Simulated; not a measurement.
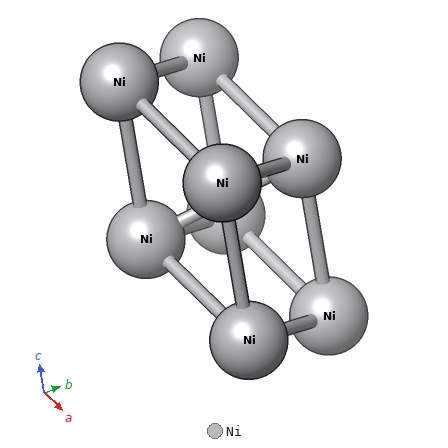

System: Ni, space group Im-3m (No. 229). The picture shows the cell.

The given structure:
```yaml
crystal:
  lattice:
    - [-1.40024, 1.40024, 1.40024]
    - [1.40024, -1.40024, 1.40024]
    - [1.40024, 1.40024, -1.40024]
  atoms:
    - { symbol: Ni, position: [0.00000, 0.00000, 0.00000] }
```

How it was computed, with an electronic-structure code: homogeneous strain of a crystal along one Voigt pattern with engineering shear, fractional coordinates fixed, by plane-wave density functional theory with PAW datasets, free energies less that of the undisturbed cell, pressure positive in compression; scalar-relativistic. Level: PBE, collinear spin.

- wave cutoff: 420 eV
- k mesh: 30×30×30
- occupations: Gaussian
- smearing width: 0.15 eV
- k shift: (0, 0, 0) (mesh steps)
- start: relaxed
- strain pattern: (1, 1, 0, 0, 0, 0) (xx yy zz yz xz xy with engineering shear)

Describe the result: the energy change, tensile stress summed over the strain pattern, pressure and total moment against strain. The strain takes the values −0.100, −0.050, 0.000, 0.025, 0.075.

The energy rises on both sides of the starting structure, which is therefore a minimum along this path. The energy change is 337 meV/atom at strain −0.100 and 111 meV/atom at 0.075; the lowest computed point is at strain 0.000 (0 meV/atom), and no other minimum shows. The tensile stress summed over the strain pattern rises from −127 GPa at strain −0.100 to 36 GPa at 0.075, and changes sign near 0.000. The pressure falls from 66.7 GPa at strain −0.100 to −19.4 GPa at 0.075, and changes sign near 0.000.

```
strain  energy change (meV/atom)  tensile stress summed over the strain pattern (GPa)  pressure (GPa)  total moment (μB/cell)
-0.100                       337                                                 -127            66.7                   0.360
-0.050                        72                                                  -47            25.2                   0.482
 0.000                         0                                                    0             0.2                   0.562
 0.025                        14                                                   15            -8.3                   0.588
 0.075                       111                                                   36           -19.4                   0.632
```

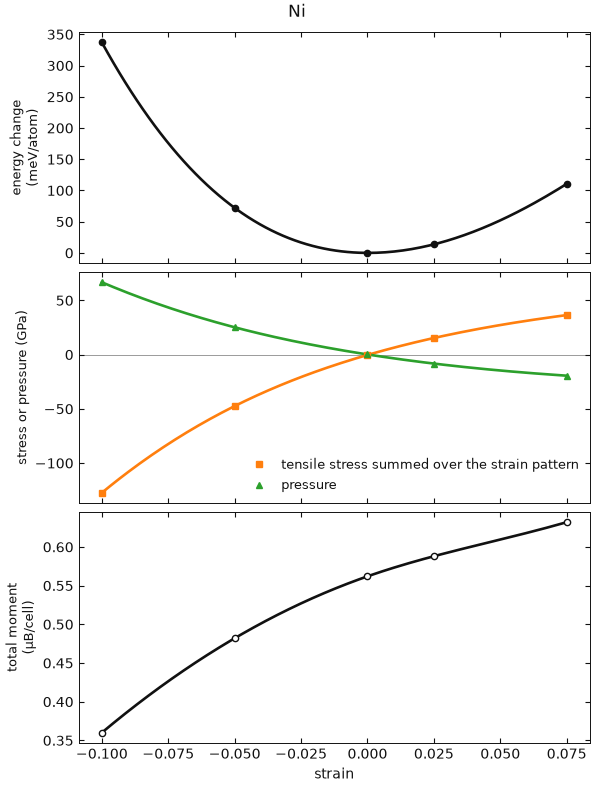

Keep in mind: state may not be the lowest.

Run times: 5 of the runs behind this (PBE single point) took 14 to 33 s of wall time each (median 32 s), on one thread of AMD EPYC 9R45 (Zen 5). Launch command: `dft run input.yaml --threads 1 --pin off --max-ram 2560MiB --backend cpu --events-out ev --progress --plain --runs-dir out`. The hosts were shared, so the times are rough. The program was a development build.
